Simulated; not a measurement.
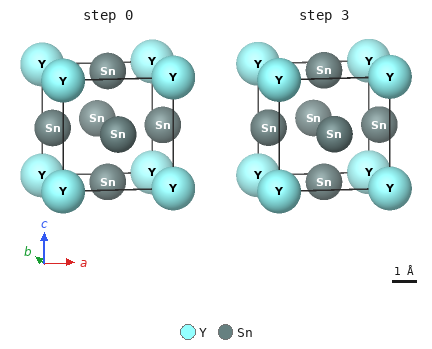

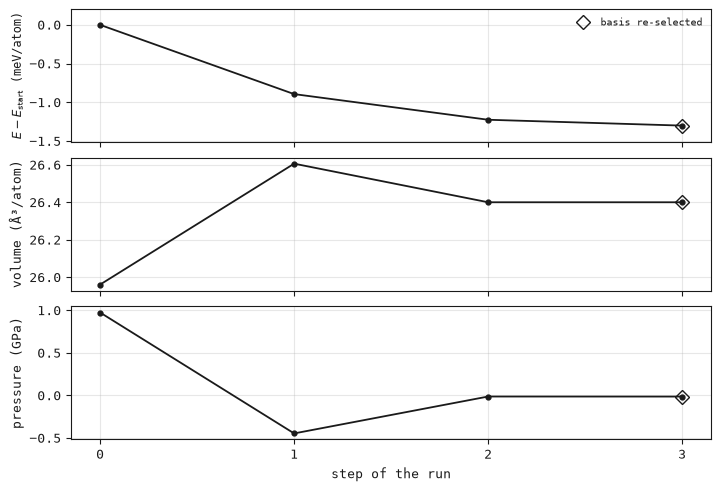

First and last geometry of a relaxation of a crystal of YSn$_{3}$ (set up in Pm-3m), with the history of the run. A spheres-only model of the cell of the calculation, seen slightly off an axis.

All numbers below come from DFT PBE, scalar-relativistic, plane waves, PAW.

The input:
```yaml
crystal:
  lattice:
    - [4.70032978, 0.0, 0.0]
    - [0.0, 4.70032978, 0.0]
    - [0.0, 0.0, 4.70032978]
  atoms:
    - { symbol: "Y", position: [0.0, 0.0, 0.0] }
    - { symbol: Sn, position: [0.5, 0.5, 0.0] }
    - { symbol: Sn, position: [0.5, 0.0, 0.5] }
    - { symbol: Sn, position: [0.0, 0.5, 0.5] }
basis:
  ecutwfc: 420
kpoints:
  mp_grid: { grid: [10, 10, 10] }
hamiltonian:
  xc: pbe
scf:
  occupations: { method: gaussian, width: 0.1 }
output:
  forces: true
  stress: true
  eigenvalues: true
relax:
  adjacent_minimum: "off"
  f_tol: 0.01
  max_steps: 80
  cell: { stress_tol: 0.05 }
```

Launched with:
```bash
dft run input.yaml --threads 1 --pin off --max-ram 2048MiB --backend cpu --events-out ev --progress --plain --runs-dir out
```

Question: What do the curves and the structures tell?

Answer: It converged. Over 2 accepted moves (3 points after the start) the energy falls by 1.3 meV per atom. All forces vanish by symmetry, so only the cell relaxes. Pressure: 0.97 GPa at the start and −0.01 GPa at the end. At 1 point the geometry stayed and the basis and grid were re-selected for the new cell (energy shift of 0.1 meV per atom at most each time). The atoms keep their places relative to the cell (all moves are under 0.005 Å). The volume changes by +1.7 %, with a = b = c 4.700 → 4.727 Å (+0.6 %). Among the contacts that change: Y1–Sn2 3.324 → 3.342 Å, Sn2–Sn3 3.324 → 3.342 Å. The space group stays Pm-3m (No. 221). The run took 41 s on 1 thread of Arm Neoverse V2, with other jobs on the host, peak memory 0.45 GiB.
